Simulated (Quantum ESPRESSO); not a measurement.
AgBr: relaxation of cell and atoms (part 2 of 2)

AgBr (Fm-3m, 2 atoms in the cell); Kohn-Sham DFT of a periodic cell, LDA, SSSP 1.3 efficiency PBE, no spin polarisation (Quantum ESPRESSO 7.5); cutoff 938.79 eV, 8×8×8 k-mesh, fermi-dirac of 0.05 eV. The structure derives from an entry of the Crystallography Open Database.

Geometry of the input (Å; fractional positions):
```
0.0000  2.8702  2.8702
2.8702  0.0000  2.8702
2.8702  2.8702  0.0000
Ag 0.0000  0.0000  0.0000
Br 0.5000  0.5000  0.5000
```

### Log, continued
```
!    total energy              =    -333.47139710 Ry
     estimated scf accuracy    <          2.2E-10 Ry
     smearing contrib. (-TS)   =      -0.00001994 Ry
     internal energy E=F+TS    =    -333.47137716 Ry

     The total energy is F=E-TS. E is the sum of the following terms:
     one-electron contribution =    -178.08696612 Ry
     hartree contribution      =      97.06557696 Ry
     xc contribution           =     -52.43676635 Ry
     ewald contribution        =    -200.01322165 Ry

     convergence has been achieved in   9 iterations

     Forces acting on atoms (cartesian axes, Ry/au):

     atom    1 type  1   force =     0.00000000   -0.00000000    0.00000000
     atom    2 type  2   force =    -0.00000000    0.00000000   -0.00000000

     Total force =     0.000000     Total SCF correction =     0.000000

     Computing stress (Cartesian axis) and pressure

          total   stress  (Ry/bohr**3)                   (kbar)     P=      -43.84
  -0.00029800  -0.00000000  -0.00000000          -43.84       -0.00       -0.00
  -0.00000000  -0.00029800  -0.00000000           -0.00      -43.84       -0.00
  -0.00000000  -0.00000000  -0.00029800           -0.00       -0.00      -43.84

     BFGS Geometry Optimization
     Energy error            =      1.4E-01 Ry
     Gradient error          =      5.8E-32 Ry/Bohr
     Cell gradient error     =      3.4E+02 kbar

     number of scf cycles    =   1
     number of bfgs steps    =   0

     enthalpy           new  =    -332.8206174449 Ry

     new trust radius        =       0.2087689305 bohr
     new conv_thr            =       0.0000000004 Ry

     new unit-cell volume =    266.37451 a.u.^3 (    39.47263 Ang^3 )
     density =      7.89922 g/cm^3

CELL_PARAMETERS (angstrom)
  -0.000000000   2.702435630   2.702435630
   2.702435630  -0.000000000   2.702435630
   2.702435630   2.702435630  -0.000000000

ATOMIC_POSITIONS (crystal)
Ag              -0.0000000000        0.0000000000       -0.0000000000
Br               0.5000000000        0.5000000000        0.5000000000

     NEW-OLD atomic charge density approx. for the potential
     New effective cutoffs (rho, wfc):  570.68   77.82

     Self-consistent Calculation

     iteration #  1     ecut=    69.00 Ry     beta= 0.50
     Davidson diagonalization with overlap
     ethr =  1.00E-06,  avg # of iterations =  8.1

     total energy              =    -333.46862854 Ry
     estimated scf accuracy    <       0.00240487 Ry

[... 57 further cycles ...]
     iteration # 10     ecut=    69.00 Ry     beta= 0.50
     Davidson diagonalization with overlap
     ethr =  2.04E-13,  avg # of iterations =  2.5

     total energy              =    -333.42504219 Ry
     estimated scf accuracy    <          7.5E-11 Ry

     iteration # 11     ecut=    69.00 Ry     beta= 0.50
     Davidson diagonalization with overlap
     ethr =  2.04E-13,  avg # of iterations =  1.0

     total energy              =    -333.42504219 Ry
     estimated scf accuracy    <          7.0E-11 Ry

     iteration # 12     ecut=    69.00 Ry     beta= 0.50
     Davidson diagonalization with overlap
     ethr =  2.04E-13,  avg # of iterations =  1.0

     total energy              =    -333.42504219 Ry
     estimated scf accuracy    <          1.1E-10 Ry

     iteration # 13     ecut=    69.00 Ry     beta= 0.50
     Davidson diagonalization with overlap
     ethr =  2.04E-13,  avg # of iterations =  1.0

     total energy              =    -333.42504219 Ry
     estimated scf accuracy    <          8.8E-11 Ry

     iteration # 14     ecut=    69.00 Ry     beta= 0.50
     Davidson diagonalization with overlap
     ethr =  2.04E-13,  avg # of iterations =  1.0

     total energy              =    -333.42504219 Ry
     estimated scf accuracy    <          7.1E-11 Ry

     iteration # 15     ecut=    69.00 Ry     beta= 0.50
     Davidson diagonalization with overlap
     ethr =  2.04E-13,  avg # of iterations =  1.0

     total energy              =    -333.42504219 Ry
     estimated scf accuracy    <          8.6E-11 Ry

     iteration # 16     ecut=    69.00 Ry     beta= 0.50
     Davidson diagonalization with overlap
     ethr =  2.04E-13,  avg # of iterations =  1.0

     total energy              =    -333.42504219 Ry
     estimated scf accuracy    <          6.4E-11 Ry

     iteration # 17     ecut=    69.00 Ry     beta= 0.50
     Davidson diagonalization with overlap
     ethr =  2.04E-13,  avg # of iterations =  1.0

     total energy              =    -333.42504219 Ry
     estimated scf accuracy    <          8.6E-11 Ry

     iteration # 18     ecut=    69.00 Ry     beta= 0.50
     Davidson diagonalization with overlap
     ethr =  2.04E-13,  avg # of iterations =  2.0

     total energy              =    -333.42504219 Ry
     estimated scf accuracy    <          1.4E-11 Ry

     iteration # 19     ecut=    69.00 Ry     beta= 0.50
     Davidson diagonalization with overlap
     ethr =  1.00E-13,  avg # of iterations =  2.0

     End of self-consistent calculation

          k = 0.0000 0.0000 0.0000 (  2229 PWs)   bands (ev):

   -77.0501 -40.4148 -40.4148 -40.4148  -2.9787  10.0288  10.0288  10.0288
    10.0577  10.0577  11.6194  11.6194  11.6194  15.5580  24.7003  24.7003
    24.7003  24.8025  27.8886  27.8886

          k = 0.0987 0.0987-0.0987 (  2193 PWs)   bands (ev):

   -77.0501 -40.4164 -40.4150 -40.4150  -2.8378   9.4683   9.4683   9.5125
    10.1250  10.1250  11.1293  12.3518  12.3518  16.6581  22.8894  24.3491
    24.3491  26.1172  26.4140  26.4140

          k = 0.1973 0.1973-0.1973 (  2208 PWs)   bands (ev):

   -77.0499 -40.4202 -40.4155 -40.4155  -2.4663   8.0429   8.6883   8.6883
    10.3599  10.3599  11.0271  13.5229  13.5229  17.9799  21.9099  22.7707
    22.7707  26.4165  26.5153  26.5153

          k = 0.2960 0.2960-0.2960 (  2217 PWs)   bands (ev):

   -77.0497 -40.4239 -40.4160 -40.4160  -2.0353   6.7287   8.1663   8.1663
    10.6130  10.6130  11.2085  14.5231  14.5231  17.6522  21.2476  21.2476
    22.9471  26.8847  27.5366  27.5366

          k =-0.3947-0.3947 0.3947 (  2252 PWs)   bands (ev):

   -77.0497 -40.4255 -40.4162 -40.4162  -1.8324   6.2122   7.9858   7.9858
    10.7239  10.7239  11.3241  14.9488  14.9488  17.2549  20.6247  20.6247
    23.6924  27.7190  28.2929  28.2929

          k = 0.1973-0.0000 0.0000 (  2193 PWs)   bands (ev):

   -77.0500 -40.4162 -40.4154 -40.4154  -2.7964   8.8177   9.8481   9.8481
     9.9298  10.1066  11.7915  11.7915  12.0468  17.1787  23.0242  23.8320
    24.2082  24.2082  27.2702  29.1423

          k = 0.2960 0.0987-0.0987 (  2219 PWs)   bands (ev):

   -77.0499 -40.4191 -40.4161 -40.4158  -2.5165   7.9806   9.1319   9.2297
    10.0970  10.3683  11.2687  12.3721  13.1726  18.6026  21.4918  22.2635
    23.6599  24.9303  28.0732  28.2310

          k = 0.3947 0.1973-0.1973 (  2215 PWs)   bands (ev):

   -77.0497 -40.4227 -40.4165 -40.4164  -2.1203   7.1062   8.2924   8.5401
    10.3608  10.6448  11.2106  13.3169  14.0353  18.8374  20.1290  22.5605
    22.6043  26.2836  28.1750  28.5768

          k =-0.2960-0.4934 0.4934 (  2225 PWs)   bands (ev):

   -77.0497 -40.4248 -40.4171 -40.4166  -1.8413   6.4852   7.9936   8.1272
    10.6196  10.7475  11.2737  14.0595  14.2573  18.2799  19.9477  21.5593
    23.6326  27.4419  28.5341  29.2090

          k =-0.1973-0.3947 0.3947 (  2221 PWs)   bands (ev):

   -77.0497 -40.4243 -40.4174 -40.4162  -1.8992   6.5977   8.0490   8.1704
    10.6274  10.6948  11.2651  13.4618  14.8260  18.2700  20.5790  21.2319
    23.2346  27.0317  28.1388  29.2704

          k =-0.0987-0.2960 0.2960 (  2207 PWs)   bands (ev):

   -77.0498 -40.4215 -40.4170 -40.4156  -2.2446   7.4094   8.2984   8.7368
    10.3859  10.5560  11.2416  12.6099  14.5430  18.7452  21.4653  21.9653
    22.0244  25.6597  28.0208  28.6282

          k = 0.0000-0.1973 0.1973 (  2201 PWs)   bands (ev):

   -77.0500 -40.4182 -40.4161 -40.4151  -2.6251   8.5203   8.8202   9.3986
    10.1805  10.3294  11.3831  11.8917  13.5317  17.9075  22.1792  22.7232
    23.7539  24.9253  27.4346  27.4645

          k = 0.3947-0.0000 0.0000 (  2221 PWs)   bands (ev):

   -77.0498 -40.4196 -40.4169 -40.4169  -2.3738   7.5520   9.6813   9.6813
     9.6973  10.2265  11.8000  11.8000  12.3090  18.5750  21.6017  21.9718
    24.3449  24.3449  29.6568  30.6161

          k = 0.4934 0.0987-0.0987 (  2219 PWs)   bands (ev):

   -77.0497 -40.4220 -40.4177 -40.4175  -2.1060   7.2631   8.9208   9.1577
    10.0308  10.6134  11.3392  12.0474  12.8661  17.6765  21.3193  22.4006
    24.3377  25.8693  29.8872  30.8867

          k =-0.1973-0.5920 0.5920 (  2218 PWs)   bands (ev):

   -77.0496 -40.4235 -40.4190 -40.4176  -1.8590   7.1404   8.1397   8.5502
    10.3561  10.8043  11.1943  12.7827  12.8905  17.7710  20.8176  23.0157
    23.6404  27.4287  29.1670  30.9562

          k =-0.0987-0.4934 0.4934 (  2229 PWs)   bands (ev):

   -77.0496 -40.4234 -40.4200 -40.4170  -1.7951   6.9662   8.0727   8.1924
    10.6513  10.7117  11.2642  12.2041  13.9605  18.3515  20.9641  22.7461
    22.8768  27.0898  27.6713  31.1338

          k = 0.0000-0.3947 0.3947 (  2217 PWs)   bands (ev):

   -77.0497 -40.4224 -40.4193 -40.4162  -1.9634   6.9922   8.1171   8.4679
    10.5252  10.7324  11.5485  11.7820  14.7176  19.0258  21.2494  21.7326
    22.0100  25.8357  29.3989  30.8314

          k = 0.5920-0.0000 0.0000 (  2217 PWs)   bands (ev):

   -77.0496 -40.4230 -40.4184 -40.4184  -2.0036   7.3443   9.4736   9.8142
     9.8142  10.3492  11.3455  11.3455  12.0473  16.1580  21.4305  24.1893
    25.8638  25.8638  30.6283  32.1926

          k =-0.0987-0.6907 0.6907 (  2219 PWs)   bands (ev):

   -77.0495 -40.4238 -40.4194 -40.4186  -1.8719   7.5594   8.8321   9.2468
    10.1048  10.8495  11.0766  11.5156  11.8302  16.1491  21.3369  24.2690
    26.0659  27.1564  29.9224  31.2514

          k = 0.0000-0.5920 0.5920 (  2219 PWs)   bands (ev):

   -77.0495 -40.4229 -40.4211 -40.4180  -1.7852   7.8013   7.8515   8.5989
    10.4023  10.8312  11.2260  11.6000  12.6711  17.2706  21.4695  23.4903
    24.7910  26.8000  27.8746  32.6051

          k =-0.7894 0.0000-0.0000 (  2232 PWs)   bands (ev):

   -77.0495 -40.4245 -40.4190 -40.4190  -1.8760   7.6485   9.3834  10.0471
    10.0471  10.4008  10.9444  10.9444  11.4709  15.3502  21.2668  25.3051
    27.5284  27.5284  30.4501  30.4501

          k = 0.3947 0.1973 0.0000 (  2216 PWs)   bands (ev):

   -77.0498 -40.4210 -40.4176 -40.4162  -2.2383   7.4032   8.6264   9.0007
    10.2506  10.5652  11.5084  11.8478  13.8375  19.2516  20.4890  21.6568
    23.8142  25.0668  29.1582  29.8544

          k =-0.2960-0.4934 0.6907 (  2220 PWs)   bands (ev):

   -77.0496 -40.4231 -40.4187 -40.4168  -1.9325   6.9958   8.1732   8.4670
    10.4693  10.7436  11.2900  12.3463  13.9961  19.2263  19.8385  22.0751
    23.4154  26.4075  29.6101  30.1536

          k =-0.1973-0.3947 0.5920 (  2226 PWs)   bands (ev):

   -77.0496 -40.4240 -40.4189 -40.4171  -1.7958   6.8371   8.0445   8.1755
    10.6421  10.7266  11.2158  12.8808  13.6407  19.3447  19.5036  22.5701
    23.2003  27.2628  28.8809  30.5206

          k =-0.1973-0.5920 0.7894 (  2221 PWs)   bands (ev):

   -77.0496 -40.4230 -40.4191 -40.4180  -1.9199   7.3203   8.6494   8.8048
    10.3727  10.7714  11.3981  11.4172  12.7386  17.3077  21.4888  22.3482
    25.4206  26.3519  30.0917  31.6203

          k =-0.0987-0.4934 0.6907 (  2227 PWs)   bands (ev):

   -77.0495 -40.4229 -40.4206 -40.4182  -1.7876   7.5344   8.0828   8.4371
    10.5889  10.8370  11.1380  11.8249  12.4456  18.2191  21.3218  22.5434
    23.9331  27.3928  29.1628  31.1348

          k =-0.0000-0.3947 0.5920 (  2228 PWs)   bands (ev):

   -77.0496 -40.4224 -40.4210 -40.4176  -1.7922   7.2491   8.1878   8.2040
    10.7006  10.7367  11.4209  11.5318  13.2451  19.1428  20.6450  22.1776
    23.5441  27.0550  28.1841  32.4686

          k =-0.7894 0.1973-0.0000 (  2224 PWs)   bands (ev):

   -77.0495 -40.4236 -40.4198 -40.4190  -1.8183   7.7538   8.6364   8.7547
    10.6284  10.9448  11.0186  11.1215  11.7680  16.7234  21.4264  24.1270
    24.9550  28.1090  29.7524  30.4021

          k =-0.7894 0.3947 0.0000 (  2208 PWs)   bands (ev):

   -77.0495 -40.4217 -40.4217 -40.4189  -1.7586   7.9513   8.1105   8.1105
    10.9452  11.0336  11.0336  11.2073  11.9672  19.1069  21.9080  22.3371
    22.3371  29.1277  29.1277  30.3554

     the Fermi energy is    15.1806 ev

!    total energy              =    -333.42504219 Ry
     estimated scf accuracy    <          2.0E-14 Ry
     smearing contrib. (-TS)   =      -0.00001498 Ry
     internal energy E=F+TS    =    -333.42502721 Ry

     The total energy is F=E-TS. E is the sum of the following terms:
     one-electron contribution =    -140.72910362 Ry
     hartree contribution      =      83.42160079 Ry
     xc contribution           =     -52.83609210 Ry
     ewald contribution        =    -223.28143229 Ry

     convergence has been achieved in  19 iterations

     Forces acting on atoms (cartesian axes, Ry/au):

     atom    1 type  1   force =    -0.00000000   -0.00000000    0.00000000
     atom    2 type  2   force =     0.00000000    0.00000000    0.00000000

     Total force =     0.000000     Total SCF correction =     0.000000

     Computing stress (Cartesian axis) and pressure

          total   stress  (Ry/bohr**3)                   (kbar)     P=      299.93
   0.00203891   0.00000000   0.00000000          299.93        0.00        0.00
   0.00000000   0.00203891   0.00000000            0.00      299.93        0.00
   0.00000000   0.00000000   0.00203891            0.00        0.00      299.93

=------------------------------------------------------------------------------=
   JOB DONE.
=------------------------------------------------------------------------------=
```

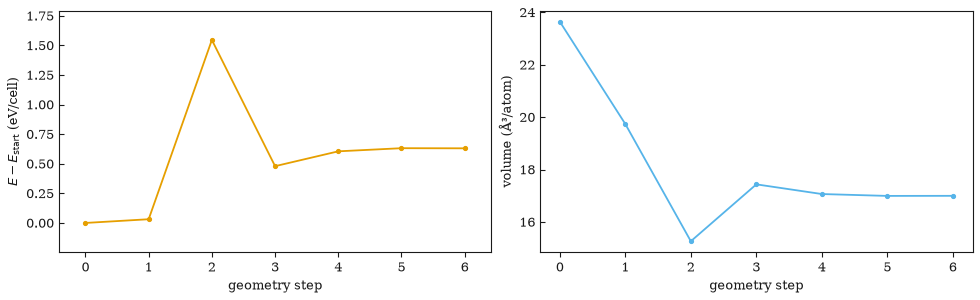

*Progress of the relaxation, step by step (steps are counted from 0).*

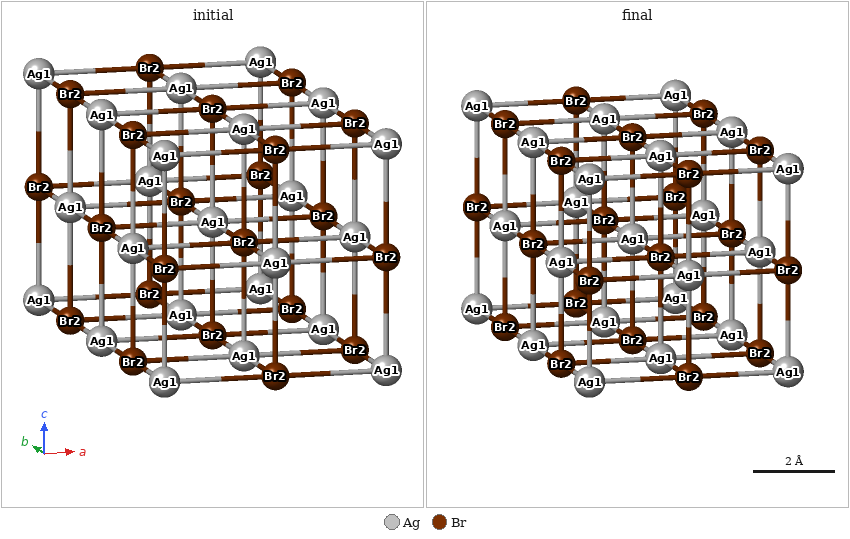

*Before (left) and after (right) the relaxation, at one scale (ball-and-stick view of the cell 4 times as large as that of the calculation, set on its symmetry axes, repeated 1 × 2 × 1, seen slightly off an axis).*

The atoms keep their places relative to the cell (all moves are under 0.005 Å). Cell: a = b = c 5.740 → 5.142 Å (−10.4 %). Volume −28.1 %. Distances before and after: Ag1–Br2 2.870 → 2.571 Å. The space group stays Fm-3m (No. 225). After 6 geometry steps the energy has risen by 0.630 eV per cell of the calculation. All forces vanish by symmetry, so only the cell relaxes. (Atoms are counted from 1 in the order of the input.)

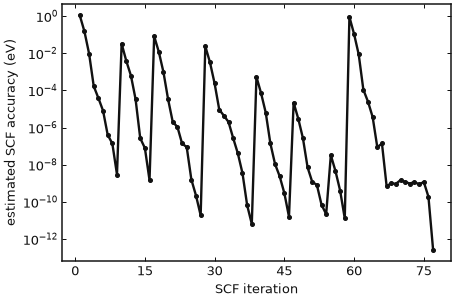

*Convergence of the self-consistent field: estimated SCF accuracy against the iteration.*

The field takes 77 iterations in all.

### Results in brief

| quantity | value |
| --- | --- |
| outcome | converged |
| space group (tolerance 0.01 Å) | Fm-3m (225) |
| electrons treated | 26 |
| free energy | −4536.4788 eV |
| Fermi energy | 15.181 eV |
| gap on the k-point mesh | 0.40 eV |
| pressure | 29.99 GPa |
| final volume | 33.99 Å³ |
| largest force (length of the vector) at the end | under 0.001 eV/Å |
| final cell | a = 3.636 Å, b = 3.636 Å, c = 3.636 Å, α = 60.00°, β = 60.00°, γ = 60.00° |
| wall time | 4.2 min |
| peak memory | 0.28 GiB |

### Remarks

Further notes kept with the run: potentials made for another functional. Points of doubt noted for this run: potentials made for another functional. The cell is under a pressure of 30 GPa at this level, so it is not at its volume of zero pressure.

Hardware used: one thread of Arm Neoverse V2. The host was shared with other jobs.
